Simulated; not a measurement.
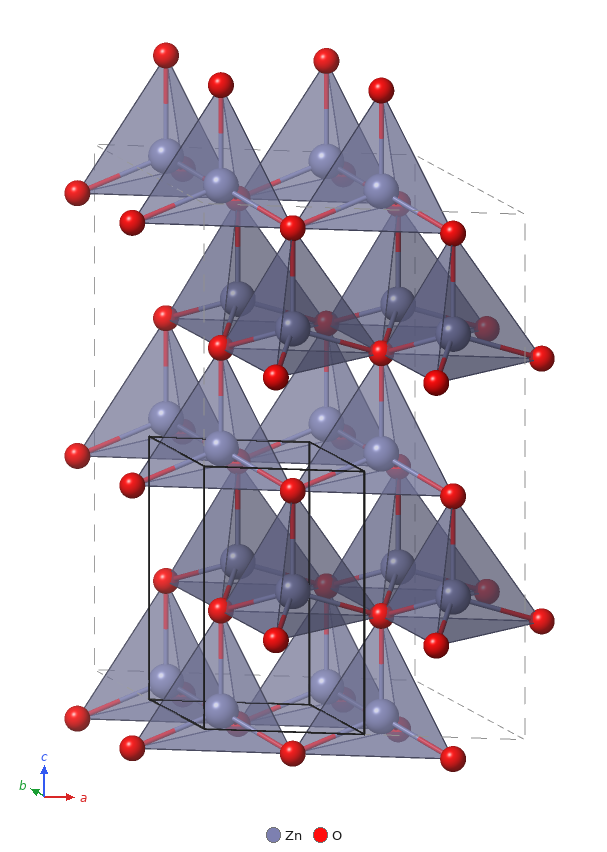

This polyhedral model is shown slightly off an axis. A block of 2×2×2 cells is shown, with one simulation cell in solid outline. A few atoms beyond the faces are included.

The calculation's input:
```yaml
crystal:
  lattice:
    - [3.1681637558, 0.0, 0.0]
    - [-1.5840818779, 2.8140618419, 0.0]
    - [0.0, 0.0, 5.2038]
  atoms:
    - { symbol: Zn, position: [0.3333333333, 0.6666666667, 0.0] }
    - { symbol: Zn, position: [0.6666666667, 0.3333333333, 0.5] }
    - { symbol: O, position: [0.3333333333, 0.6666666667, 0.3821] }
    - { symbol: O, position: [0.6666666667, 0.3333333333, 0.8821] }
basis:
  ecutwfc: 420
kpoints:
  mp_grid: { grid: [12, 12, 6] }
hamiltonian:
  xc: pbe
scf:
  occupations: { method: gaussian, width: 0.05 }
output:
  forces: true
  stress: true
  eigenvalues: true
```
Run as:
```sh
dft run input.yaml --threads 1 --pin off --max-ram 2560MiB --backend cpu --events-out ev --progress --plain --runs-dir out
```

Method used: unnamed code, DFT PBE, scalar-relativistic, plane waves, PAW. It ran with 420 eV cutoff, Brillouin-zone sampling on a 12×12×6 mesh, Gaussian smearing of 0.05 eV, no spin polarisation.

Is the electronic structure metallic or gapped?

A semiconductor at this level, with a gap of 0.78 eV on the k-mesh (the true edges may lie between mesh points, so the gap can be somewhat smaller).

State the hydrostatic pressure.

The computed pressure is 9.1 GPa (compressed: it would expand). The stress isn't hydrostatic: its largest component is 12.5 GPa in size.

It goes back to a measured structure from the Crystallography Open Database. The cell was then strained or its atoms displaced on purpose. It was the input of a calculation with the program.

At this level of theory the run's own cell isn't at rest (compressed, at 9 GPa), so its distances can differ from those at equilibrium, the more so the softer the solid.

The PBE single point behind this (4 atoms in its input) took 17 s of wall time on one thread of Arm Neoverse V1, with a peak memory of 0.44 GiB. The host was shared, so the time is rough. The program was a development build.
